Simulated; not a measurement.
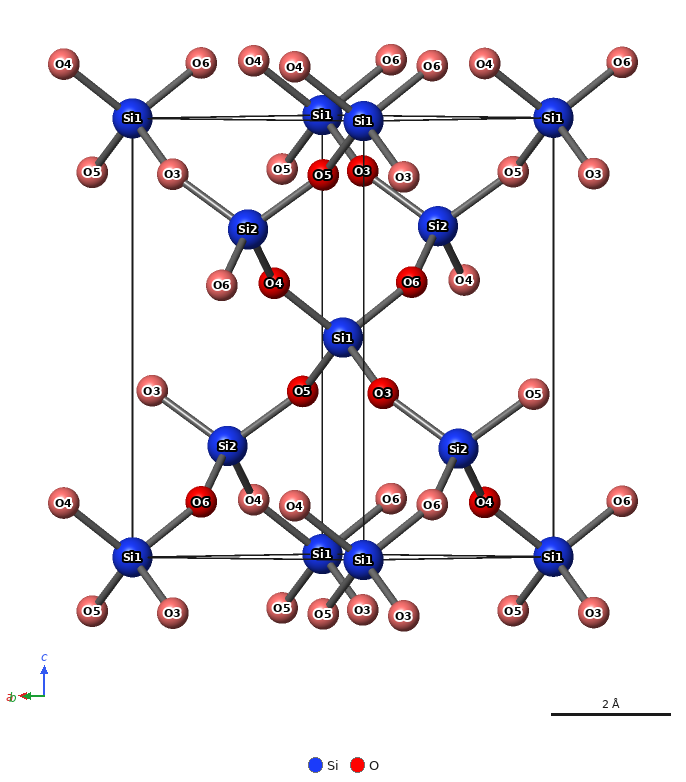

Figure 1. The structure (ball-and-stick view of the cell 2 times as large as that of the calculation, set on its symmetry axes, seen at an oblique angle; neighbours outside the cell are drawn fainter; atoms are numbered from 1 in the order of the input). An atom can appear more than once, as a periodic image. Near neighbours in the periodic cell (some may lie outside the picture): Si has 4 O at 1.63 Å; O has 2 Si at 1.63 Å.

## Two runs on SiO$_{2}$

System: SiO$_{2}$ (I-42d, 6 atoms in the cell).
Method of run A: DFT PBE, scalar-relativistic, plane waves, PAW, no spin polarisation.

The structure derives from an entry of the Crystallography Open Database. Text and figures count atoms from 1; the logs count them from 0 in places.

**Input, run A**
```yaml
crystal:
  lattice:
    - [-2.5133693064, 2.5133693064, 3.6893905427]
    - [2.5133693064, -2.5133693064, 3.6893905427]
    - [2.5133693064, 2.5133693064, -3.6893905427]
  atoms:
    - { symbol: Si, position: [0.0, 0.0, 0.0] }
    - { symbol: Si, position: [0.75, 0.25, 0.5] }
    - { symbol: O, position: [0.9670112748, 0.625, 0.8420112748] }
    - { symbol: O, position: [0.375, 0.2170112748, 0.3420112748] }
    - { symbol: O, position: [0.7829887252, 0.125, 0.1579887252] }
    - { symbol: O, position: [0.875, 0.0329887252, 0.6579887252] }
basis:
  ecutwfc: 420
kpoints:
  mp_grid: { grid: [6, 6, 6] }
hamiltonian:
  xc: pbe
scf:
  occupations: { method: gaussian, width: 0.05 }
output:
  forces: true
  stress: true
  eigenvalues: true
```

Command:
```bash
dft run input.yaml --threads 1 --pin off --max-ram 2560MiB --backend cpu --events-out ev --progress --plain --runs-dir out
```

Hardware: 1 thread of Arm Neoverse V2, 24 GiB of memory available, shared host.

**Output, shortened to warnings, some set-up lines, iterations and results (run A)**
```
Basis set: ecut = 420 eV, 1849 PW (Γ), exchange–correlation on 72×72×72 points (8 copies of the dense FFT grid, shifted against one another)
Symmetry: 8 space group operations
k-points: 30 of 216 (time reversal used)
Initial density: superposition of atomic densities (neutral atoms: chi_scale 0, normalization atom), corrected by the library's trained network
[...]
SCF iter   1: F=—  HF=-3548.206505 eV  |F-HF|=—  |Δ(HF+E_count)|=         —  Δρ=8.95e-4  dr2=1.77e-4  ethr=1.77e-3  ⟨swp⟩=6.8  Hψ=3937  notcnv=0  defer=1
SCF iter   2: F=—  HF=-3548.208941 eV  |F-HF|=—  |Δ(HF+E_count)|=   2.44e-3  Δρ=4.55e-4  dr2=5.85e-5  ethr=5.55e-7  ⟨swp⟩=2.9  Hψ=1596  notcnv=0  defer=11
SCF iter   3: F=—  HF=-3548.209462 eV  |F-HF|=—  |Δ(HF+E_count)|=   5.21e-4  Δρ=1.10e-4  dr2=5.19e-6  ethr=1.83e-7  ⟨swp⟩=2.0  Hψ=1095  notcnv=0  defer=1
SCF iter   4: F=—  HF=-3548.209476 eV  |F-HF|=—  |Δ(HF+E_count)|=   1.35e-5  Δρ=4.52e-5  dr2=9.22e-7  ethr=1.62e-8  ⟨swp⟩=2.1  Hψ=1003  notcnv=0  defer=1
SCF iter   5: F=—  HF=-3548.209476 eV  |F-HF|=—  |Δ(HF+E_count)|=   2.13e-8  Δρ=2.38e-5  dr2=2.51e-7  ethr=2.88e-9  ⟨swp⟩=2.0  Hψ=971  notcnv=0  defer=1
SCF iter   6: F=-3548.209476 eV  HF=-3548.209476 eV  |F-HF|=4.67e-9  |Δ(HF+E_count)|=   6.85e-8  Δρ=7.64e-6  dr2=1.95e-8  ethr=3.13e-10  ⟨swp⟩=7.5  Hψ=2863  notcnv=0
SCF 1 converged in 6 iterations: F = -3548.209476 eV  dr2 = 1.95e-8
SCF converged after 6 iterations
Free energy (F): -3548.209476 eV
Harris-Foulkes:  -3548.209476 eV  (|F-HF|=4.67e-9)
Internal energy: -3548.209476 eV  (E = F + TS)
E sigma→0 (E₀):  -3548.209476 eV
Fermi energy:    3.393338 eV
--- Per-component energies (eV) ---
  E_band       = -196.198010
  E_kinetic    = 802.618962
  E_local      = -2382.680601  (includes V_loc(G=0)·N_el)
  E_nonlocal   = 239.669811
  E_hartree    = 885.102535
  E_xc         = -407.738436
  E_vxc        = -473.142766  (∫ρ·V_xc dr)
  E_paw        = -1662.204978  (= ΣΔE_a)
  E_vpaw       = -152.880400  (= ΣTr[D̂ρ^β])
  E_aug_tail   = 0.010376  (compensation charges beyond the density's cutoff)
  E_ewald      = -1022.987145
  E_smearing   = -0.000000  (= −TS)
  E_closure    = 0.000000  (closes the sum)
  Σ components = -3548.209476   (vs F -3548.209476, Δ=0.00e0)
--- Forces (eV/Å), atoms counted from 1 ---
  atom   1  Si     0.00000000    -0.00000000    -0.00000000
  atom   2  Si     0.00000000     0.00000000     0.00000000
  atom   3  O     -0.00000000    -0.00048237    -0.00000000
  atom   4  O     -0.00048237    -0.00000000    -0.00000000
  atom   5  O     -0.00000000     0.00048237     0.00000000
  atom   6  O      0.00048237    -0.00000000     0.00000000
  max |Σ_I F_I| component: 3.30e-17 eV/Å
--- Stress (GPa, compression-positive) ---
        0.025715      -0.000000       0.000000
       -0.000000       0.025715       0.000000
        0.000000       0.000000      -0.016020
  P = ⅓ Tr σ = 0.0118 GPa (0.118 kbar)
```

For run B the input was changed thus:
```diff
-  mp_grid: { grid: [6, 6, 6] }
+  mp_grid: { grid: [8, 8, 8] }
+  write_density: true
+  write_potential: true
+  elf: true
+  volumetric_format: npy
```

What does this change do to the results?

The energy doesn't change within 0.01 meV per atom. The number of SCF iterations is the same. The irreducible k-points go from 30 to 59. On the same kind of shared host run B took about 2.8 times as long.

**Output, shortened to warnings, some set-up lines, iterations and results (run B)**
```
Basis set: ecut = 420 eV, 1849 PW (Γ), exchange–correlation on 72×72×72 points (8 copies of the dense FFT grid, shifted against one another)
Symmetry: 8 space group operations
k-points: 59 of 512 (time reversal used)
Initial density: superposition of atomic densities (neutral atoms: chi_scale 0, normalization atom), corrected by the library's trained network
[...]
SCF iter   1: F=—  HF=-3548.206518 eV  |F-HF|=—  |Δ(HF+E_count)|=         —  Δρ=8.96e-4  dr2=1.76e-4  ethr=1.77e-3  ⟨swp⟩=6.9  Hψ=7763  notcnv=0  defer=1
SCF iter   2: F=—  HF=-3548.208924 eV  |F-HF|=—  |Δ(HF+E_count)|=   2.41e-3  Δρ=4.57e-4  dr2=5.92e-5  ethr=5.51e-7  ⟨swp⟩=2.9  Hψ=3144  notcnv=0  defer=22
SCF iter   3: F=—  HF=-3548.209445 eV  |F-HF|=—  |Δ(HF+E_count)|=   5.21e-4  Δρ=1.16e-4  dr2=6.07e-6  ethr=1.85e-7  ⟨swp⟩=2.0  Hψ=2152  notcnv=0  defer=22
SCF iter   4: F=—  HF=-3548.209458 eV  |F-HF|=—  |Δ(HF+E_count)|=   1.29e-5  Δρ=4.94e-5  dr2=1.16e-6  ethr=1.90e-8  ⟨swp⟩=2.0  Hψ=1929  notcnv=0  defer=22
SCF iter   5: F=—  HF=-3548.209458 eV  |F-HF|=—  |Δ(HF+E_count)|=   2.73e-8  Δρ=2.68e-5  dr2=3.18e-7  ethr=3.62e-9  ⟨swp⟩=2.0  Hψ=1915  notcnv=0  defer=22
SCF iter   6: F=-3548.209458 eV  HF=-3548.209458 eV  |F-HF|=2.93e-9  |Δ(HF+E_count)|=   7.83e-8  Δρ=7.10e-6  dr2=1.66e-8  ethr=3.13e-10  ⟨swp⟩=13.7  Hψ=9704  notcnv=0
SCF 1 converged in 6 iterations: F = -3548.209458 eV  dr2 = 1.66e-8
SCF converged after 6 iterations
Free energy (F): -3548.209458 eV
Harris-Foulkes:  -3548.209458 eV  (|F-HF|=2.93e-9)
Internal energy: -3548.209458 eV  (E = F + TS)
E sigma→0 (E₀):  -3548.209458 eV
Fermi energy:    3.393327 eV
--- Per-component energies (eV) ---
  E_band       = -196.198386
  E_kinetic    = 802.619580
  E_local      = -2382.681209  (includes V_loc(G=0)·N_el)
  E_nonlocal   = 239.669515
  E_hartree    = 885.102939
  E_xc         = -407.738573
  E_vxc        = -473.142939  (∫ρ·V_xc dr)
  E_paw        = -1662.204939  (= ΣΔE_a)
  E_vpaw       = -152.880351  (= ΣTr[D̂ρ^β])
  E_aug_tail   = 0.010376  (compensation charges beyond the density's cutoff)
  E_ewald      = -1022.987145
  E_smearing   = -0.000000  (= −TS)
  E_closure    = -0.000000  (closes the sum)
  Σ components = -3548.209458   (vs F -3548.209458, Δ=0.00e0)
--- Forces (eV/Å), atoms counted from 1 ---
  atom   1  Si     0.00000000    -0.00000000     0.00000000
  atom   2  Si     0.00000000     0.00000000    -0.00000000
  atom   3  O     -0.00000000    -0.00049218     0.00000000
  atom   4  O     -0.00049218    -0.00000000     0.00000000
  atom   5  O     -0.00000000     0.00049218     0.00000000
  atom   6  O      0.00049218    -0.00000000     0.00000000
  max |Σ_I F_I| component: 5.20e-17 eV/Å
--- Stress (GPa, compression-positive) ---
        0.025161       0.000000       0.000000
        0.000000       0.025161       0.000000
       -0.000000       0.000000      -0.015889
  P = ⅓ Tr σ = 0.0115 GPa (0.115 kbar)
```

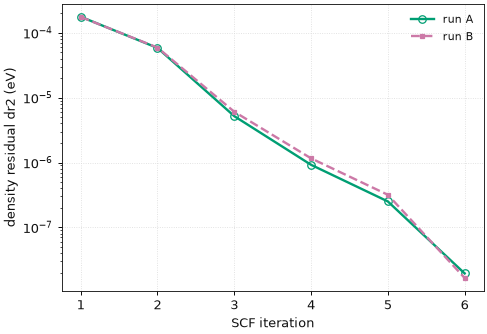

Figure 2. Convergence of the two runs: density residual dr2 against the SCF iteration. Run A takes 6 iterations in all, and run B takes 6.

**The two runs side by side**

```csv
quantity,run A,run B
outcome,converged,converged
free energy per atom (eV),−591.3682,−591.3682
gap on the mesh (eV),5.73,5.73
pressure (GPa),0.01,0.01
largest force (eV/Å),0.000,0.000
SCF iterations,6,6
irreducible k-points,30,59
plane waves at Γ,1849,1849
wall time (shared host),4.7 s,13 s
```
